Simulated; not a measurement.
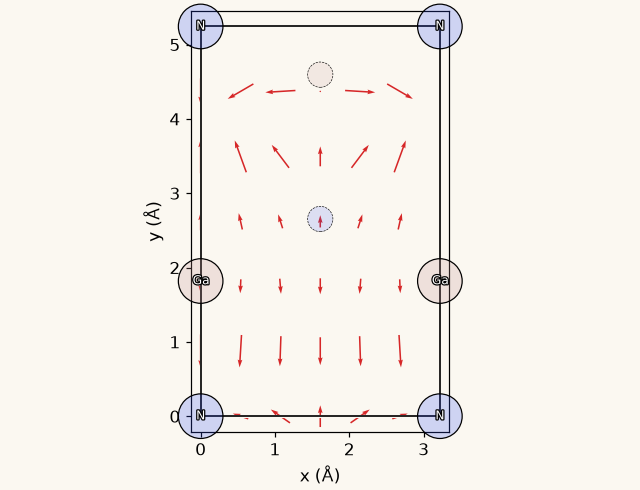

Mg on a GaN(100) slab cut from the P6_3mc phase, its upper half relaxed before the scan (16 atoms of substrate and one adsorbate in a 2 × 1 cell). 
- Mg is moved over the surface cell; relaxed at each place: the height of the adsorbate's atoms; substrate rigid; the origin of the map has the adsorbate above N15.
- Places are given modulo a cell vector. The map is drawn in real space over the plane of the surface.
- Grid: 6 × 6 points; 24 points were computed and 12 follow by symmetry.
- Places are given in fractions of the 1 × 1 surface cell.
- These are results of an electronic-structure code, DFT PBE, scalar-relativistic, plane waves, PAW, not measurements. Settings: cutoff 420 eV, k-mesh 4×5×1, gaussian smearing 0.05 eV, no spin polarisation.

Drawn: arrows along the force (downhill), their lengths compressed, labelled circles for the atoms of the top layer and small ones for the second layer, the outline of one cell of the plane.

The arrows alone are given. Where is the energy lowest?

Answer. The arrows converge at (0/6, 5/6) of the cell vectors [nearest 1 N at 2.12 Å] (read from the interpolated surface).

The energy map of the same scan:

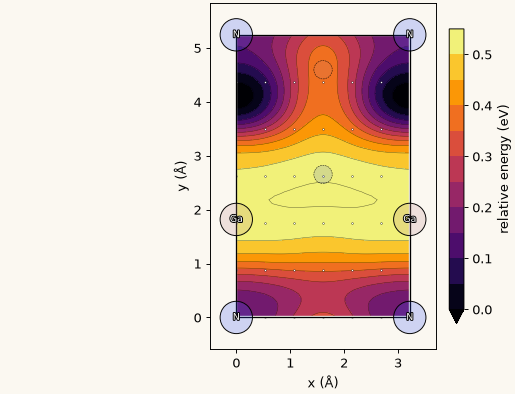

Energies are in eV, from the lowest grid point; between grid points the surface is interpolated.

PAW datasets: the set soft_1.

The run behind this (17 atoms in its input) took 45 min on 4 threads of Arm Neoverse N1. Command: `dft run input.yaml --threads 4 --pin off --max-ram 12288MiB --backend cpu --events-out ev --progress --plain --runs-dir out`. The host was shared, so the time is rough. The program was a development build.
